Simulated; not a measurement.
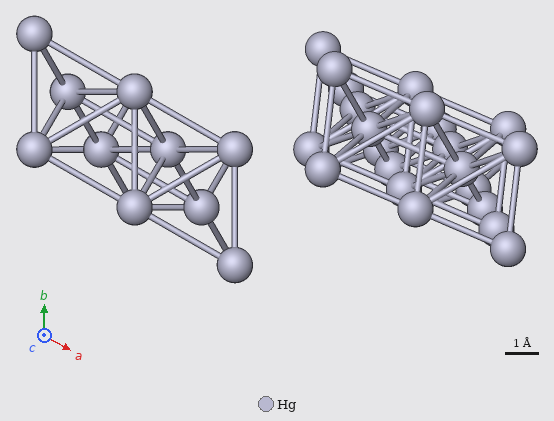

Two geometries of a crystal of Hg (built on the database structure type), drawn at one scale. One is the start of a relaxation, the other its converged end. Style: ball-and-stick. Shown: the conventional cell (3 times the calculation's cell), repeated 2 × 1 × 1 with one cell outlined, along the c axis. Lengths and directions refer to the drawn axes.

Method: DFT, PBE-D3(BJ), plane waves, PAW. Settings: plane-wave cutoff 420 eV; k-point mesh 8 × 8 × 4; occupations fermi dirac; smearing width 0.02 eV; no spin polarisation; cell and atoms relaxed; force threshold 0.005 eV/Å.

Question: Which geometry has the lower energy?

Answer: The right one is the relaxed one. The energy falls by 58.5 meV per atom in 23 accepted moves (29 points after the start). The largest force component goes from 0.0011 to 0.00079 eV/Å. The pressure goes from −1.72 to 0.01 GPa. The line search rejected the trial steps at points 4, 11, 13, 21 of the run, counted from 0. The SCF was repeated twice at an unchanged geometry on a basis and grid sized afresh for the cell, which shifted the energy by 1.1 meV per atom at most. The largest moves relative to the cell, 0.56 Å, are those of Hg atoms. The drawn cell changes as follows: a = b 3.606 → 3.144 Å (−12.8 %), c 25.332 → 24.170 Å (−4.6 %), α 90.0° → 92.9°, β 90.0° → 87.1°, γ 119.9° → 106.7°; the volume changes by −20.0 %. Among the contacts that change: Hg–Hg 3.469 → 4.000 Å, Hg–Hg 3.606 → 3.144 Å, Hg–Hg 3.519 → 3.303 Å, Hg–Hg 3.458 → 3.303 Å. The space group stays C2/m (No. 12).

Time and hardware: the PBE-D3(BJ) relaxation behind this (3 atoms in its input) took 1.9 min (wall time) on 2 threads of Arm Neoverse V2, with a peak memory of 0.47 GiB. Command: `dft run input.yaml --threads 2 --pin off --max-ram 2211MiB --backend cpu --events-out ev --progress --plain --runs-dir out`. The host was shared with other jobs. The program was a development build.
